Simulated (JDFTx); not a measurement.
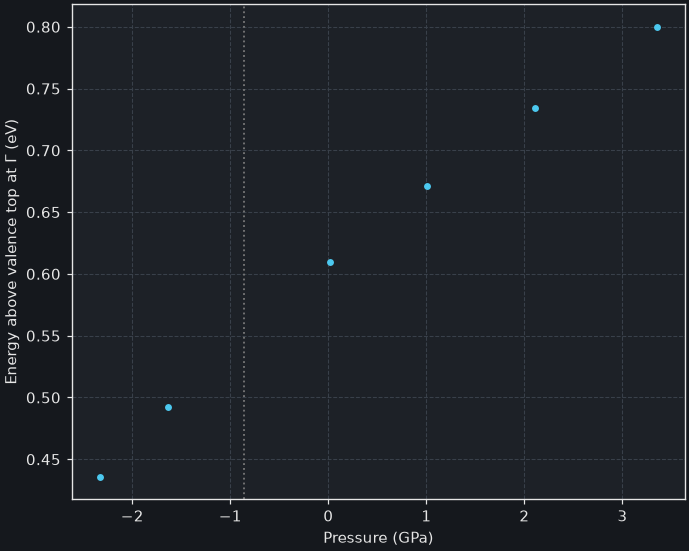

Lowest conduction level at Γ, counted from the valence-band top at Γ. One run is left out (dotted line).

System: zincblende CdTe, space group F-43m (No. 216), 2 atoms in the primitive cell. The cell is scaled uniformly. Computed with JDFTx 1.7.0 (patched build): LDA, PseudoDojo-SR-LDA-0.4.1-standard with smoothed tails, no spin polarisation, no spin-orbit coupling, 7×7×7 k mesh, 1388 eV cutoff, Fermi-Dirac smearing of 0.05 eV.

| pressure | Γ (eV) | volume (Å³/atom) |
| --- | --- | --- |
| −2.3 GPa | 0.44 | 34.90 |
| −1.6 GPa | 0.49 | 34.24 |
| 0.0 GPa | 0.61 | 32.92 |
| 1.0 GPa | 0.67 | 32.26 |
| 2.1 GPa | 0.73 | 31.60 |
| 3.4 GPa | 0.80 | 30.95 |

> Estimate the values at −0.9 GPa.

A fit through the other points gives 0.54 eV at Γ (a straight line). The run itself gives 0.55 eV, within 0.01 eV of the estimate.

> What is the pressure coefficient?

A straight line through the points has a slope of +64 at Γ (meV per GPa).

Spin-orbit coupling is left out, which matters for Te. LDA, GGA and most meta-GGA functionals understate gaps.

Time and hardware: 7 timed runs behind this (LDA equation of state; inputs of 2 atoms) needed 2.8 to 3.4 min of wall time each (median 2.9 min), on one thread of Arm Neoverse V2. Launch command: `jdftx -c 1 -i CdTe.in -o CdTe.out`. The hosts were shared with other jobs, which can slow a run.
